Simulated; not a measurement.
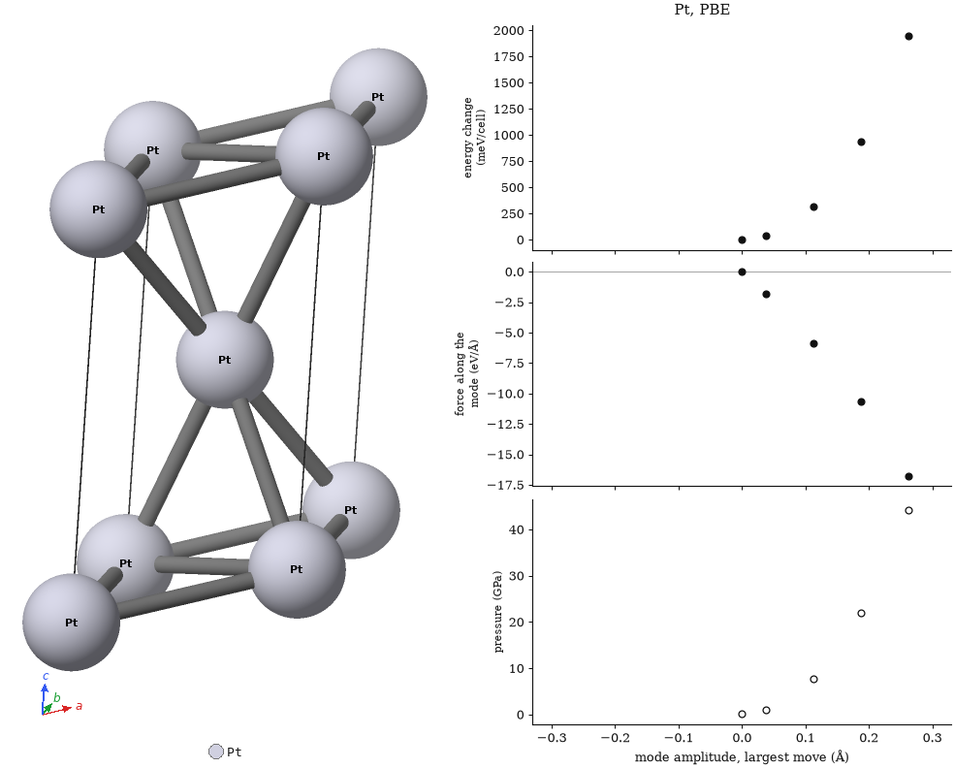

The picture above shows the energy change, force along the mode and pressure against mode amplitude for Pt, space group Fm-3m (No. 225). The cell is drawn beside the plot.

Starting cell:
```yaml
crystal:
  lattice:
    - [0.00000, -1.98506, -1.98506]
    - [-1.98506, 0.00000, -1.98506]
    - [1.98506, 1.98506, -3.97011]
  atoms:
    - { symbol: Pt, position: [0.50000, 0.50000, 0.50000] }
    - { symbol: Pt, position: [0.00000, 0.00000, 0.00000] }
```

Displacement pattern for amplitude 1 (x, y, z for each atom, in the order of the cell):
| atom | x | y | z |
| --- | --- | --- | --- |
| Pt1 | −0.58 | −0.58 | 0.58 |
| Pt2 | 0.58 | 0.58 | −0.58 |

Calculation: a normal mode of the cell frozen into a crystal at growing amplitude, by plane-wave density functional theory with PAW datasets, free energies less that of the undisturbed cell, pressure positive in compression; scalar-relativistic. Level: PBE, no spin polarisation.

```json
{"setting": "wave cutoff", "value": "420 eV"}
{"setting": "k mesh", "value": "24×24×24"}
{"setting": "occupations", "value": "Gaussian"}
{"setting": "smearing width", "value": "0.15 eV"}
{"setting": "k shift", "value": "(0, 0, 0) (mesh steps)"}
{"setting": "start", "value": "relaxed"}
```

The points at mode amplitude −0.225, −0.075, 0.15 and 0.3 follow from computed ones by symmetry.

The points at mode amplitude −0.3000 Å, −0.2250 Å, −0.1500 Å, −0.0750 Å, 0.0750 Å, 0.1500 Å, 0.2250 Å and 0.3000 Å are left out of the plot. What values does the calculation give there?

```
mode amplitude, largest move (Å)  energy change (meV/cell)  force along the mode (eV/Å)  pressure (GPa)
                         -0.3000                    2652.7                         20.8            58.8
                         -0.2250                    1385.8                         13.5            32.0
                         -0.1500                     582.3                          8.1            13.9
                         -0.0750                     140.1                          3.8             3.5
                          0.0750                     140.1                         -3.8             3.5
                          0.1500                     582.3                         -8.1            13.9
                          0.2250                    1385.8                        -13.5            32.0
                          0.3000                    2652.7                        -20.8            58.8
```

Run times: 9 of the runs behind this (PBE single point; inputs of 2 atoms) needed 16 to 23 s of wall time each (median 18 s), on 2 threads of Intel Xeon at 2.7 GHz. Launch command: `dft run input.yaml --threads 2 --pin off --max-ram 5120MiB --backend cpu --events-out ev --progress --plain --runs-dir out`. The hosts were shared, so the times are rough. The program was a development build.
